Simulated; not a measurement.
## Run report: MoS₂, single-point calculation

The run: single-point calculation of MoS₂ (P6₃/mmc, 6 atoms in the cell). Method and program: DFT PBE+D3(BJ), scalar-relativistic, plane waves, PAW, no spin polarisation.

The structure derives from an entry of the Crystallography Open Database. It belongs to a series of runs on one base structure; here: strain +0.030 along x and y, -0.015 along z, atoms carried along. Figures and captions count atoms from 1; the log counts them from 0 in places.

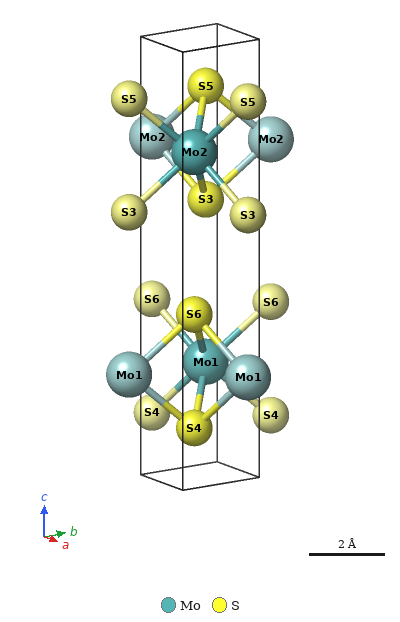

Fig. 1: The input geometry (ball-and-stick view of the cell of the calculation, seen slightly off an axis; neighbours outside the cell are drawn fainter; atoms are numbered from 1 in the order of the input). An atom can appear more than once, as a periodic image.

## The input
```yaml
crystal:
  lattice:
    - [3.2438316594, 0.0, 0.0]
    - [-1.6219158297, 2.8092406226, 0.0]
    - [0.0, 0.0, 11.9093925757]
  atoms:
    - { symbol: Mo, position: [0.3333333333, 0.6666666667, 0.25] }
    - { symbol: Mo, position: [0.6666666667, 0.3333333333, 0.75] }
    - { symbol: S, position: [0.3333333333, 0.6666666667, 0.6204905688] }
    - { symbol: S, position: [0.6666666667, 0.3333333333, 0.1204905688] }
    - { symbol: S, position: [0.3333333333, 0.6666666667, 0.8795094312] }
    - { symbol: S, position: [0.6666666667, 0.3333333333, 0.3795094312] }
basis:
  ecutwfc: 420
kpoints:
  mp_grid: { grid: [12, 12, 4] }
hamiltonian:
  xc: pbe
  dispersion: d3bj
scf:
  occupations: { method: gaussian, width: 0.05 }
output:
  forces: true
  stress: true
  eigenvalues: true
  write_density: true
  write_potential: true
  elf: true
  volumetric_format: npy
```

Hardware: 2 threads of Intel Xeon @ 2.50GHz (Skylake/Cascade Lake), 16 GiB of memory available, shared host.

Launched with:
```bash
dft run input.yaml --threads 2 --pin off --max-ram 5120MiB --backend cpu --events-out ev --progress --plain --runs-dir out
```

## What the program printed
```
Engine: dft, x86_64-unknown-linux-gnu
Pseudopotentials: kind: paw
Pseudopotential: Mo, paw, valence charge 14, recommended cutoff 420 eV (normal), Mo.paw
Pseudopotential: S, paw, valence charge 6, recommended cutoff 420 eV (normal), S.paw
Functional definition: PBE
  parameter kappa = 0.804
  parameter beta = 0.06672455060314922
  exchange = pbe_x(kappa = kappa, mu = beta*pi^2/3)
  correlation = pbe_c(beta = beta)
Crystal: 6 atoms, lattice volume = 108.527 Å³
Basis set: ecut = 420 eV, 2175 PW (Γ), exchange–correlation on 48×48×160 points (8 copies of the dense FFT grid, shifted against one another)
Bands: 32, of which v1, the nominal top of the filled ones, is band 26 counted from 1 (25 counted from 0)
Symmetry: 24 space group operations
Space group: P63/mmc (ITA 194), of the structure as read, at distance tolerance 4.8e-5 Å
k-points: 57 of 576
Non-local potential: Mo, projectors of the file, l = 0: 3, l = 1: 2, l = 2: 2, l = 3: 1
Non-local potential: S, projectors of the file, l = 0: 2, l = 1: 2, l = 2: 2
PAW form: soft (Blöchl's): semilocal exchange-correlation on the pseudo side does not see the compensation charge
PAW one-centre angular grid: Mo, 590 points (default); XC on 64 Gauss nodes
PAW one-centre angular grid: S, 110 points (default); XC on 64 Gauss nodes
Initial density: superposition of atomic densities (neutral atoms: chi_scale 0, normalization atom), corrected by the library's trained network
Initial wavefunctions: pseudopotential atomic-orbital guess
Functional: x = pbe(κ = 0.804, μ = 0.2195149727645171), c = pbe(β = 0.06672455060314922)
SCF iter   1: F=—  HF=-13527.927032 eV  |F-HF|=—  |Δ(HF+E_count)|=         —  Δρ=5.37e-3  dr2=1.03e-2  ethr=1.77e-3  ⟨swp⟩=6.4  Hψ=7788  notcnv=0
preconditioner: auto → Resta (q_TF=auto, 2.413 Å⁻¹)  ε∞=9.0  [insulator: Δε(μ)=0.533 eV  Ē_g=7.580 eV  σ=0.050 eV  W_gap=1.00  n_scr=26 (ndim 8)  ℏωp=21.4 eV  f_vac=0.013  D(μ)=0.00/eV (n_scr^D=0)  ε∞_Penn≈9.0]
SCF iter   2: F=—  HF=-13527.934999 eV  |F-HF|=—  |Δ(HF+E_count)|=   7.97e-3  Δρ=3.05e-3  dr2=2.67e-3  ethr=1.98e-5  ⟨swp⟩=2.2  Hψ=3398  notcnv=0  defer=1
SCF iter   3: F=—  HF=-13527.939478 eV  |F-HF|=—  |Δ(HF+E_count)|=   4.48e-3  Δρ=1.02e-3  dr2=2.22e-3  ethr=5.13e-6  ⟨swp⟩=2.1  Hψ=2633  notcnv=0  defer=1
SCF iter   4: F=—  HF=-13527.939337 eV  |F-HF|=—  |Δ(HF+E_count)|=   1.41e-4  Δρ=1.31e-4  dr2=1.69e-5  ethr=4.27e-6  ⟨swp⟩=2.0  Hψ=2368  notcnv=0  defer=1
SCF iter   5: F=—  HF=-13527.939294 eV  |F-HF|=—  |Δ(HF+E_count)|=   4.26e-5  Δρ=3.92e-5  dr2=1.90e-6  ethr=3.25e-8  ⟨swp⟩=2.0  Hψ=2524  notcnv=0  defer=1
SCF iter   6: F=—  HF=-13527.939295 eV  |F-HF|=—  |Δ(HF+E_count)|=   9.57e-7  Δρ=9.30e-6  dr2=1.00e-7  ethr=3.65e-9  ⟨swp⟩=2.0  Hψ=2433  notcnv=0  defer=1
SCF iter   7: F=-13527.939295 eV  HF=-13527.939295 eV  |F-HF|=2.70e-9  |Δ(HF+E_count)|=   8.84e-8  Δρ=1.81e-6  dr2=3.72e-9  ethr=1.92e-10  ⟨swp⟩=11.9  Hψ=12367  notcnv=0
SCF 1 converged in 7 iterations: F = -13527.939295 eV  dr2 = 3.72e-9
  greatest PAW one-centre occupation: 0.998 electrons in one spin orbital (limit 2), on the Mo atom at site 1 (counted from 0), in its partial waves of l = 0
```

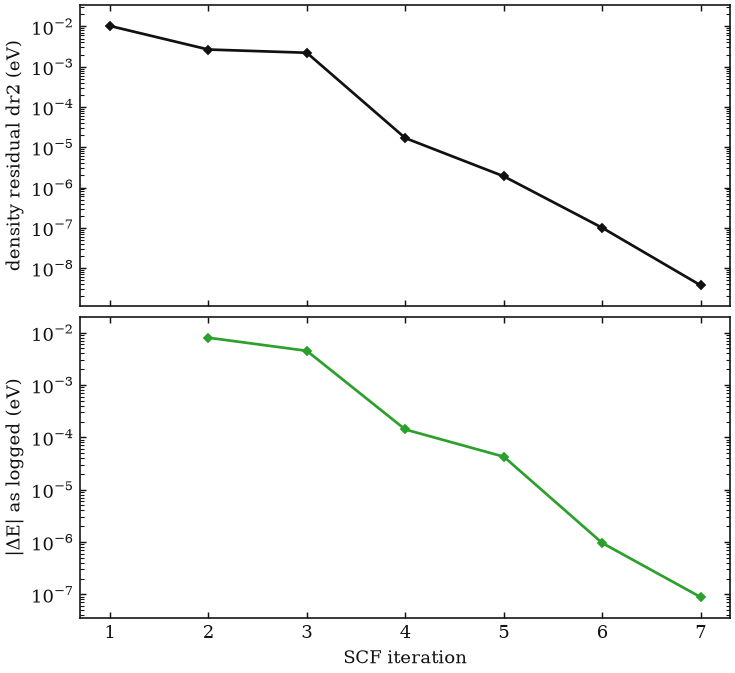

Fig. 2: Convergence of the self-consistent field: density residual dr2 and size of the energy change against the SCF iteration. The residual falls at every step.

```
SCF converged after 7 iterations
Free energy (F): -13527.939295 eV
Harris-Foulkes:  -13527.939295 eV  (|F-HF|=2.70e-9)
Internal energy: -13527.939295 eV  (E = F + TS)
E sigma→0 (E₀):  -13527.939295 eV
Fermi energy:    11.216787 eV
--- Per-component energies (eV) ---
  E_band       = -319.944836
  E_kinetic    = 1307.501256
  E_local      = -3719.214417  (includes V_loc(G=0)·N_el)
  E_nonlocal   = 398.244942
  E_hartree    = 1403.883560
  E_xc         = -755.392541
  E_vxc        = -807.866891  (∫ρ·V_xc dr)
  E_paw        = -8802.809598  (= ΣΔE_a)
  E_vpaw       = -306.379308  (= ΣTr[D̂ρ^β])
  E_aug_tail   = 0.000099  (compensation charges beyond the density's cutoff)
  E_ewald      = -3357.643011
  E_disp       = -2.509584  (pairwise vdW)
  E_smearing   = -0.000000  (= −TS)
  E_closure    = -0.000000  (closes the sum)
  Σ components = -13527.939295   (vs F -13527.939295, Δ=0.00e0)
--- Forces (eV/Å), atoms counted from 1 ---
  atom   1  Mo     0.00000000     0.00000000    -0.00000000
  atom   2  Mo    -0.00000000     0.00000000     0.00000000
  atom   3  S      0.00000000     0.00000000     0.15414072
  atom   4  S      0.00000000    -0.00000000     0.15414072
  atom   5  S     -0.00000000    -0.00000000    -0.15414072
  atom   6  S     -0.00000000     0.00000000    -0.15414072
  max |Σ_I F_I| component: 7.70e-34 eV/Å
--- Stress (GPa, compression-positive) ---
       -8.038325      -0.000000      -0.000000
        0.000000      -8.038325      -0.000000
       -0.000000      -0.000000      -0.928740
  P = ⅓ Tr σ = -5.6685 GPa (-56.685 kbar)
--- Band table (eV; the first three rows and the last of 57) ---
  k-point 0: bands = ["-50.8543", "-50.8543", "-24.9516", "-24.9514", "-24.8153", "-24.8153", "-24.8153", "-24.8153", "-4.0931", "-3.7362", "-2.8832", "-2.2975", "3.9382", "5.2206", "7.3216", "7.3216", "7.3445", "7.3445", "7.3856", "8.3805", "8.3805", "8.4565", "8.4565", "9.8622", "10.0199", "10.9640", "12.6395", "12.6395", "12.6740", "12.6740", "12.8182", "12.8182"]
  k-point 1: bands = ["-50.8543", "-50.8543", "-24.9516", "-24.9515", "-24.8153", "-24.8153", "-24.8153", "-24.8153", "-4.0549", "-3.8113", "-2.7768", "-2.3716", "4.0808", "4.9516", "7.3248", "7.3248", "7.3410", "7.3410", "7.7358", "8.3916", "8.3916", "8.4454", "8.4454", "9.2490", "10.4526", "10.9182", "12.6391", "12.6391", "12.6580", "12.6580", "12.8658", "12.8658"]
  k-point 2: bands = ["-50.8543", "-50.8543", "-24.9515", "-24.9515", "-24.8153", "-24.8153", "-24.8153", "-24.8153", "-3.9491", "-3.9491", "-2.5606", "-2.5606", "4.4646", "4.4646", "7.3327", "7.3327", "7.3327", "7.3327", "8.4185", "8.4185", "8.4185", "8.4185", "8.4657", "8.4657", "10.7624", "10.7624", "12.6424", "12.6424", "12.6424", "12.6424", "12.9582", "12.9582"]
  k-point 56: bands = ["-50.8216", "-50.8216", "-25.0481", "-25.0481", "-25.0100", "-25.0100", "-24.8827", "-24.8827", "-1.9906", "-1.9906", "-1.8060", "-1.8060", "4.7937", "4.7937", "5.5277", "5.5277", "6.0925", "6.0925", "6.2368", "6.2368", "7.4988", "7.4988", "8.0450", "8.0450", "9.9785", "9.9785", "11.4828", "11.4828", "13.1134", "13.1134", "13.4321", "13.4321"]
```

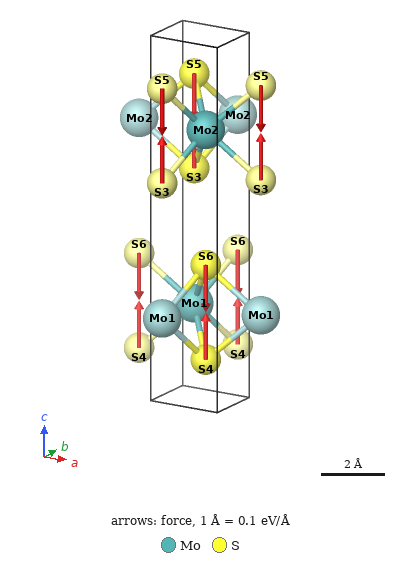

Fig. 3: Forces on the atoms as red arrows (ball-and-stick view of the cell of the calculation, seen slightly off an axis; neighbours outside the cell are drawn fainter; atoms are numbered from 1 in the order of the input). The largest act on all 4 S atoms (0.15 eV/Å). The geometry is not a stationary point of this energy.

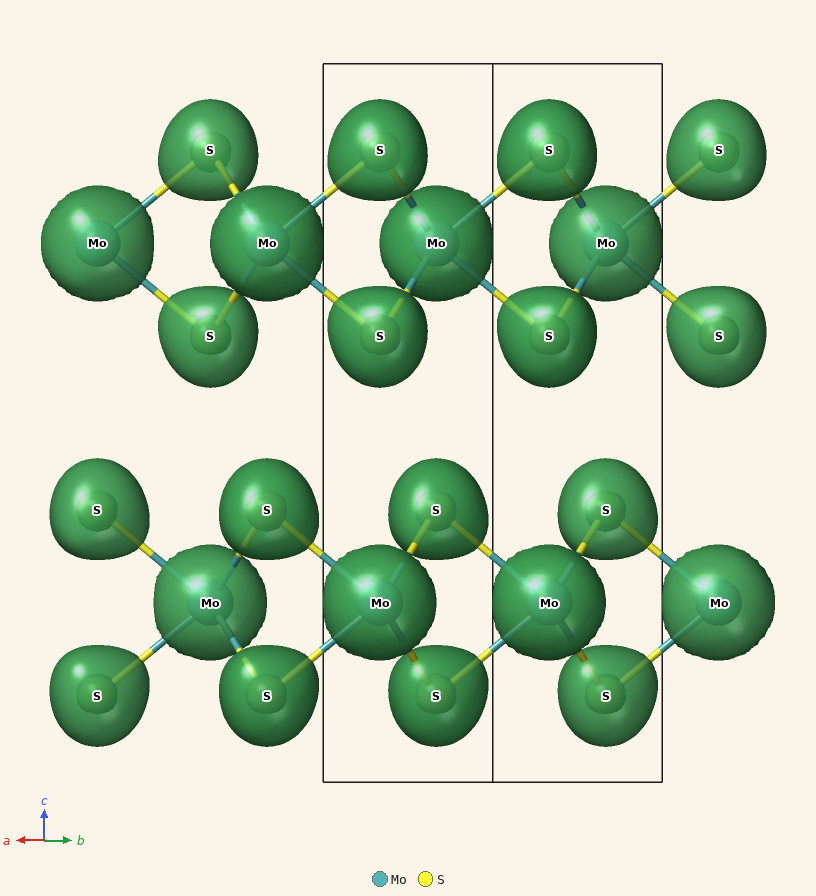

Fig. 4: Isosurface of the valence electron density at 0.8 e/Å³ (green), seen along [110]. Sticks mark near contacts. The outline is the cell set on symmetry axes. At this value the density breaks into separate islands; it holds about 55 % of the electrons treated as valence (semicore included). It is pinched off along the Mo–S (2.43 Å) contacts. On the grid the lowest density along these lines, outside the cores, is 0.58 e/Å³ (Mo–S, 2.43 Å). The plotted fields are those of the smooth pseudo-waves, so they aren't physical inside the PAW spheres.

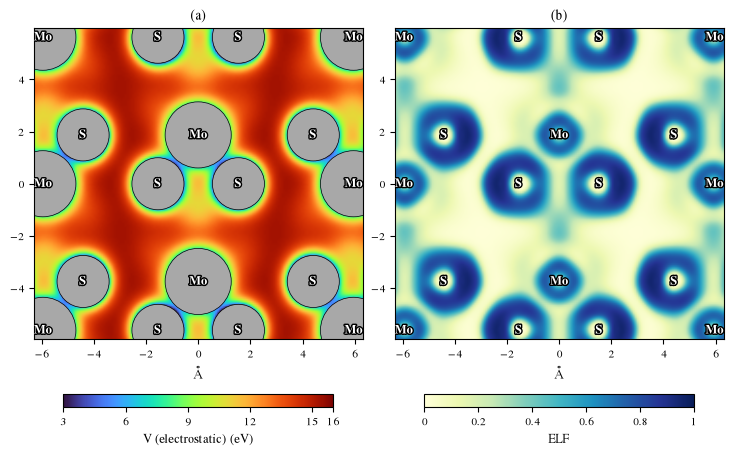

Fig. 5: (a) electrostatic potential energy of an electron; (b) ELF on the (110) plane of the conventional cell. Grey discs, where drawn, cover atomic cores. The section cuts through Mo and S sites. Mo–S (2.43 Å): the ELF is about 0.45 at the midpoint. The strong features right at Mo lie inside the PAW spheres (semicore, d or f shells) and say nothing about bonding. Outside the cores the potential energy rises away from the atoms and is highest about 2.3 Å from the nearest atoms; outside the discs it spans about 12 eV, and its zero is arbitrary.

## Results in brief

- outcome: converged
- space group (tolerance 0.01 Å): P6₃/mmc (194)
- electrons treated: 52
- free energy: −13527.9393 eV
- Fermi energy: 11.217 eV
- gap on the k-point mesh: 0.52 eV
- pressure: −5.67 GPa
- largest force (length of the vector): 0.154 eV/Å
- wall time: 5.5 s (CPU time 11 s)
- peak memory: 0.52 GiB
